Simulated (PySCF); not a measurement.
# TiAl (Pm-3m) in PySCF: density of states with PBEsol

Aim: the density of states of TiAl with PBEsol.

Program: PySCF 2.14.0. These are calculated values, not measurements. Logs are shortened: lines on timing, memory, paths and dates and some standing lists are left out, and cuts for length are marked.

### 1 The crystal as given

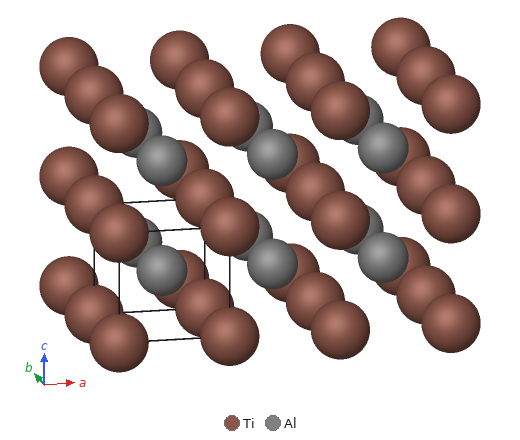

The structure, seen slightly off an axis (titanium brown, aluminium grey).

The cell comes from a database or a generator and needn't be the stable form of this composition.

### 2 Density of states, PBEsol

Input file run.py:

```python
import json
import numpy as np
from pyscf.pbc import gto, scf, dft, df

cell = gto.Cell()
cell.basis = {'Al': 'DZVP-MOLOPT-SR-GTH-q3', 'Ti': 'DZVP-MOLOPT-SR-GTH-q12'}
cell.pseudo = {'Al': 'GTH-PBE-q3', 'Ti': 'GTH-PBE-q12'}
cell.fromfile('TiAl.cif')
cell.ke_cutoff = 236  # hartree
cell.exp_to_discard = 0.02
cell.precision = 1e-08
cell.space_group_symmetry = True
cell.symmorphic = False
cell.max_memory = 5880  # MB
cell.verbose = 4
cell.build()

res = {}
kpts = cell.make_kpts([8, 8, 8], space_group_symmetry=True, time_reversal_symmetry=True)
cell.space_group_symmetry = False  # the mesh holds the operations; no search on the supercells of the integral code
mf = dft.KRKS(cell, kpts, xc='pbesol')
mf = mf.multigrid_numint()
mf = mf.smearing(sigma=0.00183747, method='fermi')  # hartree
mf.conv_tol = 1e-07
mf.max_cycle = 60

mf.kernel()
res.update(converged=bool(mf.converged), e_tot=mf.e_tot, nelec=cell.nelectron, nao=cell.nao, mesh=list(map(int, cell.mesh)), a=cell.lattice_vectors().tolist(), coords=cell.atom_coords().tolist(),
           mo_energy=[np.real(x).tolist() for x in mf.mo_energy], mo_occ=[np.real(x).tolist() for x in mf.mo_occ])
res.update(e_free=mf.e_free, e_zero=mf.e_zero)
res.update(kpts=kpts.kpts_scaled_ibz.tolist(), weights=kpts.weights_ibz.tolist())
res['parts'] = {k: float(np.real(v)) for k, v in mf.scf_summary.items() if np.isscalar(v)}
json.dump(res, open('results.json', 'w'))
if not mf.converged:
    raise SystemExit('SCF not converged')

print('levels (eV)')
for i, kp in enumerate(res['kpts'][:40]):
    print('k %7.4f %7.4f %7.4f  ' % tuple(kp), ' '.join('%.3f' % (x * 27.211386) for x in res['mo_energy'][i][:13]))

mf = mf.to_khf()  # unfold to the whole mesh
kpts = mf.kpts
# Mulliken populations
dm, s = np.asarray(mf.make_rdm1()), np.asarray(mf.get_ovlp())
sites = cell.aoslice_by_atom()[:, 2:]
tot = np.einsum('kij,kji->i', dm, s).real / len(kpts)
res['mulliken'] = [cell.atom_charge(i) - tot[a0:a1].sum() for i, (a0, a1) in enumerate(sites)]
print('Mulliken charges', np.round(res['mulliken'], 5))

# density of states, Gaussians of 0.15 eV
e = np.asarray(mf.mo_energy).real.reshape(1, -1) * 27.211386
ef = mf.get_fermi()
ef = np.max(ef) * 27.211386
x = np.arange(-15, 10.01, 0.1) + round(ef, 1)
dos = np.exp(-((x[:, None, None] - e) / 0.15) ** 2 / 2).sum(-1).T / (0.15 * np.sqrt(2 * np.pi) * len(kpts)) * 2
res.update(dos_e=x.tolist(), dos=dos.tolist())
for a, b in zip(x[::5], dos.T[::5]):
    print('%8.2f' % a, ' '.join('%9.4f' % y for y in b))

# density on a uniform mesh
grids = dft.gen_grid.UniformGrids(cell)
grids.mesh = [17, 17, 17]
grids.build()
ni = dft.numint.KNumInt()
rho = [ni.get_rho(cell, x, grids, kpts) for x in [dm]]
np.save('rho.npy', np.reshape(rho, (-1, *grids.mesh)))
res['done'] = True
json.dump(res, open('results.json', 'w'))
```

Input file TiAl.cif:

```cif
data_TiAl
_cell_length_a 3.17906400
_cell_length_b 3.17906400
_cell_length_c 3.17906400
_cell_angle_alpha 90.00000000
_cell_angle_beta 90.00000000
_cell_angle_gamma 90.00000000
_space_group_name_H-M_alt 'P1'
_space_group_name_Hall 'P 1'
_space_group_IT_number 1
loop_
_space_group_symop_operation_xyz
'x,y,z'
loop_
_atom_site_label
_atom_site_type_symbol
_atom_site_symmetry_multiplicity
_atom_site_Wyckoff_symbol
_atom_site_fract_x
_atom_site_fract_y
_atom_site_fract_z
_atom_site_occupancy
Ti1 Ti 1 a 0.0000000000 0.0000000000 0.0000000000 1
Al1 Al 1 a 0.5000000000 0.5000000000 0.5000000000 1
```

Potentials or basis: DZVP-MOLOPT-SR/GTH-PBE (potentials made for PBE).

Started as:

```console
$ OMP_NUM_THREADS=4 python -u run.py > log
```

The log of the run:

```text
pyscf/pbc/gto/cell.py:1403: UserWarning: Electron number 15 and spin 0 are not consistent in cell

  warnings.warn('Electron number %d and spin %d are not consistent '
Discarded 0 diffused primitive functions, 0 contracted functions
time reversal: False
k-points in IBZ                         weights
  0:  0.000000,  0.000000,  0.000000    1/512
  1:  0.500000, -0.000000, -0.000000    3/512
  2:  0.500000,  0.500000, -0.000000    3/512
  3:  0.500000,  0.500000,  0.500000    1/512
  4:  0.625000,  0.000000,  0.000000    6/512
  5:  0.625000,  0.500000, -0.000000    12/512
[... 27 lines left out ...]
 33:  0.875000,  0.875000,  0.750000    24/512
 34:  0.875000,  0.875000,  0.875000    8/512

******** <class 'pyscf.pbc.scf.smearing.SmearingKsymAdaptedKRKS'> ********
method = SmearingKsymAdaptedKRKS
initial guess = minao
damping factor = 0
level_shift factor = 0
DIIS = <class 'pyscf.scf.diis.CDIIS'>
diis_start_cycle = 1
diis_space = 8
diis_damp = 0
SCF conv_tol = 1e-07
SCF conv_tol_grad = None
SCF max_cycles = 60
direct_scf = True
direct_scf_tol = 1e-13

******** PBC SCF flags ********
N kpts (BZ) = 512
N kpts (IBZ) = 35
Exchange divergence treatment (exxdiv) = ewald
    madelung (= occupied orbital energy shift) = 0.05903597594849891
    Total energy shift due to Ewald probe charge = -1/2 * Nelec*madelung = -0.442769819614
DF object = <pyscf.pbc.df.fft.FFTDF object>
XC functionals = pbesol
small_rho_cutoff = 0
Uniform grid, mesh = [43 43 43]
Set gradient conv threshold to 0.000316228
nelec by numeric integration = 14.999999999999988
init E= -60.3174730288674
    sigma = 0.00183747  Optimized mu = 0.430890887861  entropy = 0.386097107839
nelec by numeric integration = 14.999999999996069
    Total E(T) = -60.1779805203368  Free energy = -60.1786899621896  E0 = -60.1783352412632
cycle= 1 E= -60.1779805203368  delta_E= 0.139  |g|= 0.903  |ddm|= 19.2
    sigma = 0.00183747  Optimized mu = 0.392487746664  entropy = 0.439194039365
nelec by numeric integration = 14.999999999974335
    Total E(T) = -60.136645227579  Free energy = -60.1374522334505  E0 = -60.1370487305148
cycle= 2 E= -60.136645227579  delta_E= 0.0413  |g|= 2.17  |ddm|= 6.51
    sigma = 0.00183747  Optimized mu = 0.427099208726  entropy = 0.473871215547
nelec by numeric integration = 14.99999999998144
    Total E(T) = -60.1839861652974  Free energy = -60.1848568894398  E0 = -60.1844215273686
cycle= 3 E= -60.1839861652974  delta_E= -0.0473  |g|= 0.426  |ddm|= 4.38
    sigma = 0.00183747  Optimized mu = 0.420944994928  entropy = 0.458781540961
nelec by numeric integration = 14.999999999990752
    Total E(T) = -60.1859357556236  Free energy = -60.1867787529416  E0 = -60.1863572542826
cycle= 4 E= -60.1859357556236  delta_E= -0.00195  |g|= 0.0316  |ddm|= 0.799
    sigma = 0.00183747  Optimized mu = 0.42131125633  entropy = 0.459550683964
nelec by numeric integration = 14.99999999999032
    Total E(T) = -60.1859449108324  Free energy = -60.1867893214276  E0 = -60.18636711613
cycle= 5 E= -60.1859449108324  delta_E= -9.16e-06  |g|= 0.00029  |ddm|= 0.0522
    sigma = 0.00183747  Optimized mu = 0.421314458863  entropy = 0.45955449775
nelec by numeric integration = 14.99999999999031
    Total E(T) = -60.1859449046647  Free energy = -60.1867893222676  E0 = -60.1863671134662
cycle= 6 E= -60.1859449046647  delta_E= 6.17e-09  |g|= 1.63e-05  |ddm|= 0.000445
    sigma = 0.00183747  Optimized mu = 0.421315284201  entropy = 0.45955484652
nelec by numeric integration = 14.99999999999031
    Total E(T) = -60.1859449040047  Free energy = -60.1867893222485  E0 = -60.1863671131266
Extra cycle  E= -60.1859449040047  delta_E= 6.6e-10  |g|= 4.58e-05  |ddm|= 0.000106
converged SCF energy = -60.1859449040047
levels (eV)
k  0.0000  0.0000  0.0000   -46.609 -21.335 -21.335 -21.335 2.187 9.992 9.992 13.264 13.264 13.264 15.972 15.972 15.972
k  0.5000 -0.0000 -0.0000   -46.595 -21.512 -21.318 -21.318 5.443 6.229 10.923 11.615 11.615 13.489 14.482 19.205 21.079
k  0.5000  0.5000 -0.0000   -46.581 -21.487 -21.487 -21.302 6.437 9.351 9.351 9.959 12.162 12.162 14.219 16.176 16.277
k  0.5000  0.5000  0.5000   -46.567 -21.465 -21.465 -21.465 8.335 8.335 8.335 12.094 14.279 14.279 14.459 14.459 14.459
k  0.6250  0.0000  0.0000   -46.597 -21.486 -21.321 -21.321 4.291 7.568 10.758 11.784 11.784 13.455 14.330 19.365 19.365
k  0.6250  0.5000 -0.0000   -46.583 -21.490 -21.462 -21.304 6.236 8.343 9.698 10.732 12.073 12.322 14.264 16.537 16.542
[... 27 lines left out ...]
k  0.8750  0.8750  0.7500   -46.598 -21.418 -21.350 -21.348 3.607 9.332 10.259 11.875 12.014 12.795 14.855 16.868 16.970
k  0.8750  0.8750  0.8750   -46.603 -21.358 -21.354 -21.354 2.912 9.989 9.989 12.242 12.699 12.699 15.902 15.902 16.247
Mulliken charges [-0.66326  0.66326]

WARN: Occupied band above Fermi level:
k=156, mo_e=[-1.711629 -0.789352 -0.788339 -0.785944  0.252239  0.313324  0.332857
  0.421147  0.461202  0.4778    0.532707  0.546968  0.616503  0.669591
  0.741878  0.781359  1.054746  1.061745  1.182367  1.28686   1.295412
  1.391295  1.648452  1.649582  1.659776  1.731704  1.872694  1.962418
  2.063916  2.174386  2.181412  2.226194  2.245343  2.371112  2.420971
  2.542385  2.565162  2.637512  5.224336], mo_occ=[2.       2.       2.       2.       2.       2.       2.       1.045722
 0.       0.       0.       0.       0.       0.       0.       0.
 0.       0.       0.       0.       0.       0.       0.       0.
 0.       0.       0.       0.       0.       0.       0.       0.
 0.       0.       0.       0.       0.       0.       0.      ]

WARN: Occupied band above Fermi level:
k=163, mo_e=[-1.711629 -0.789352 -0.788339 -0.785944  0.252239  0.313324  0.332857
  0.421147  0.461202  0.4778    0.532707  0.546968  0.616503  0.669591
  0.741878  0.781359  1.054746  1.061745  1.182367  1.28686   1.295412
  1.391295  1.648452  1.649582  1.659776  1.731704  1.872694  1.962418
  2.063916  2.174386  2.181412  2.226194  2.245343  2.371112  2.420971
  2.542385  2.565162  2.637512  5.224336], mo_occ=[2.       2.       2.       2.       2.       2.       2.       1.045722
 0.       0.       0.       0.       0.       0.       0.       0.
 0.       0.       0.       0.       0.       0.       0.       0.
 0.       0.       0.       0.       0.       0.       0.       0.
 0.       0.       0.       0.       0.       0.       0.      ]

WARN: Occupied band above Fermi level:
k=165, mo_e=[-1.711629 -0.789352 -0.788339 -0.785944  0.252239  0.313324  0.332857
  0.421147  0.461202  0.4778    0.532707  0.546968  0.616503  0.669591
  0.741878  0.781359  1.054746  1.061745  1.182367  1.28686   1.295412
  1.391295  1.648452  1.649582  1.659776  1.731704  1.872694  1.962418
  2.063916  2.174386  2.181412  2.226194  2.245343  2.371112  2.420971
  2.542385  2.565162  2.637512  5.224336], mo_occ=[2.       2.       2.       2.       2.       2.       2.       1.045722
 0.       0.       0.       0.       0.       0.       0.       0.
 0.       0.       0.       0.       0.       0.       0.       0.
 0.       0.       0.       0.       0.       0.       0.       0.
 0.       0.       0.       0.       0.       0.       0.      ]

WARN: Occupied band above Fermi level:
k=172, mo_e=[-1.711629 -0.789352 -0.788339 -0.785944  0.252239  0.313324  0.332857
  0.421147  0.461202  0.4778    0.532707  0.546968  0.616503  0.669591
  0.741878  0.781359  1.054746  1.061745  1.182367  1.28686   1.295412
  1.391295  1.648452  1.649582  1.659776  1.731704  1.872694  1.962418
  2.063916  2.174386  2.181412  2.226194  2.245343  2.371112  2.420971
  2.542385  2.565162  2.637512  5.224336], mo_occ=[2.       2.       2.       2.       2.       2.       2.       1.045722
 0.       0.       0.       0.       0.       0.       0.       0.
 0.       0.       0.       0.       0.       0.       0.       0.
 0.       0.       0.       0.       0.       0.       0.       0.
 0.       0.       0.       0.       0.       0.       0.      ]
[... 290 lines left out ...]
   21.00    0.8619
   21.50    0.7227
```

Run time: 80 s. Hardware: 4 threads of Intel Xeon at 2.50GHz (Skylake/Cascade Lake), shared host; peak memory 1.7 GiB.

What came out:

```yaml
Free_energy: -1637.7660 eV
Band_gap_on_the_k_mesh: none (metal or under the smearing width)
Mulliken_charges: Ti -0.66; Al +0.66 e
```

States per cell in windows of 1 eV (zero at the Fermi level; states under -8 eV left out):
```
from (eV)  total
     -8.0   0.31
     -7.0   0.48
     -6.0   0.70
     -5.0   0.45
     -4.0   0.75
     -3.0   1.34
     -2.0   1.43
     -1.0   1.29
      0.0   3.07
      1.0   1.87
      2.0   0.92
      3.0   1.39
      4.0   1.16
      5.0   1.17
      6.0   1.23
      7.0   1.08
```

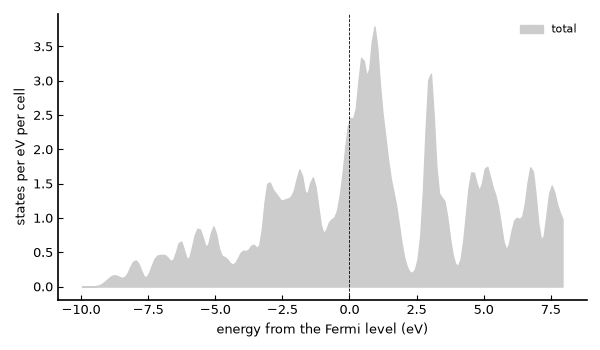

Density of states, up to where the computed bands end.

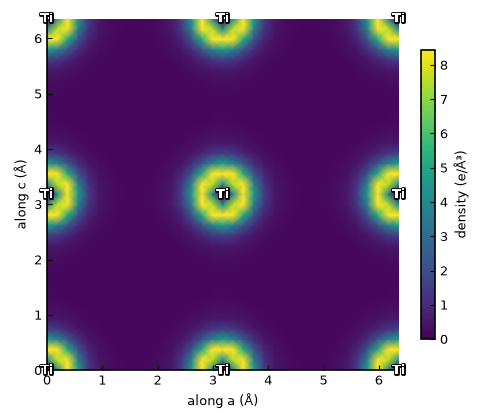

Electron density as the program wrote it (valence density sampled at the points) in the ac plane at y = 0.000 (fractional), which holds Ti.

Caveat: Mulliken charges move with the basis; the basis of atomic orbitals isn't converged, which shifts pressures, moduli and gaps.
